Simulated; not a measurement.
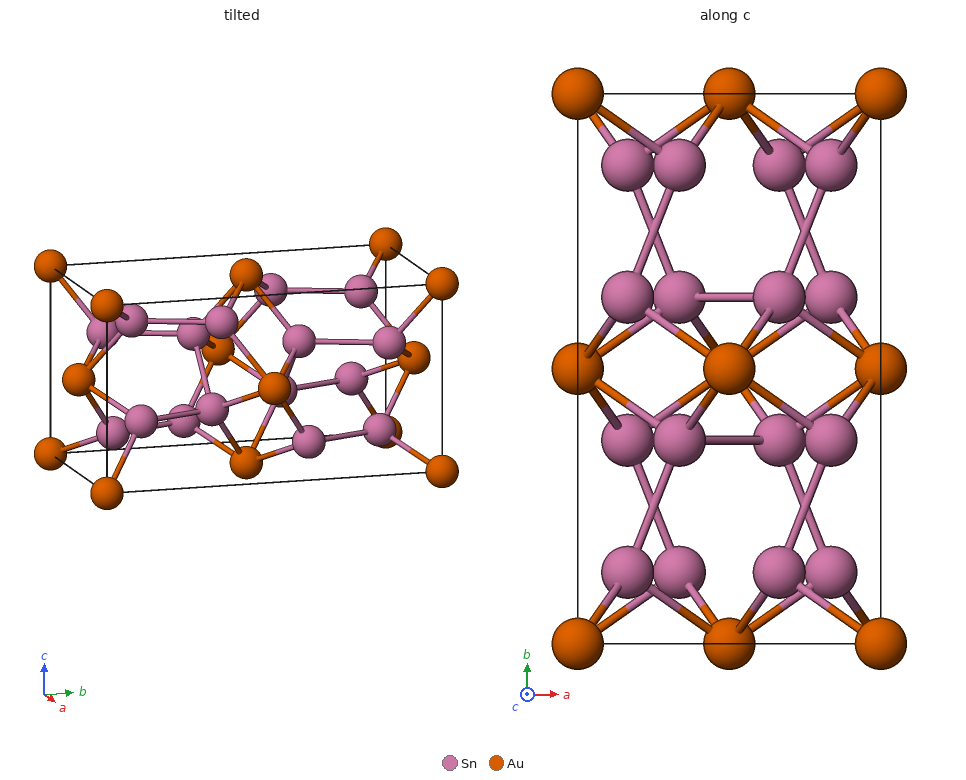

View slightly off an axis and along the c axis, drawn as a ball-and-stick model. The frame is the conventional unit cell; atoms at its boundary are shown with their periodic copies. Cell: a = 6.64 Å, b = 12.04 Å, c = 6.60 Å, α = 90.00°, β = 90.00°, γ = 90.00°.

It goes back to a structure listed in the Materials Project. Earlier steps of the study may have refined or changed the cell and positions. An electronic-structure calculation with the program was run on it.

### Describe the arrangement of the atoms.

The structure is one of Sn₄Au. The lattice is base-centred orthorhombic and the space group Ccce (No. 68). Content of the cell: 16 Sn, 4 Au (Z = 4). Each Sn atom is coordinated by two Sn and two Au in a distorted tetrahedral arrangement (about 3.1 Å to Sn, 2.9 Å to Au). Each Au atom is coordinated by eight Sn at about 2.9 Å. The bonds build a three-dimensional framework.

Computational set-up: DFT r2SCAN, scalar-relativistic, plane waves, PAW, a plane-wave cutoff of 500 eV, k-points about 0.18 Å⁻¹ apart, Gaussian smearing of 0.1 eV, no spin polarisation.

### Is it conducting or gapped at this level?

A metal: bands cross the Fermi level.

### What are the atomic charges by Bader's partition?

Sn +0.24 e; Au -0.98 e.

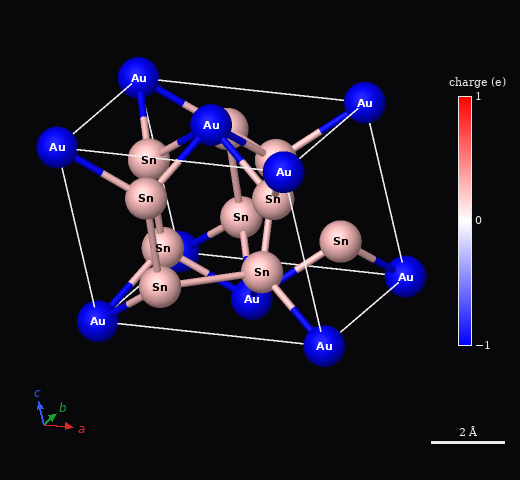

The atoms coloured by those charges. The run's cell of 10 atoms is drawn in a reduced setting, so axes and origin can differ from the first picture.

### Does the calculation find this structure at rest?

No. The largest force is 0.05 eV/Å, on Sn. The pressure is -1.9 GPa, so the cell would contract.

Timing: the r2SCAN single point behind this (10 atoms in its input) took 5.4 min (wall time) on 2 threads of Intel Xeon Platinum 8259CL (Skylake/Cascade Lake), with a peak memory of 3.4 GiB. Launch command: `dft run input.yaml --threads 2 --pin off --max-ram 5120MiB --backend cpu --events-out ev --progress --plain --runs-dir out`. The host was shared, so the time is rough. The program was a development build.
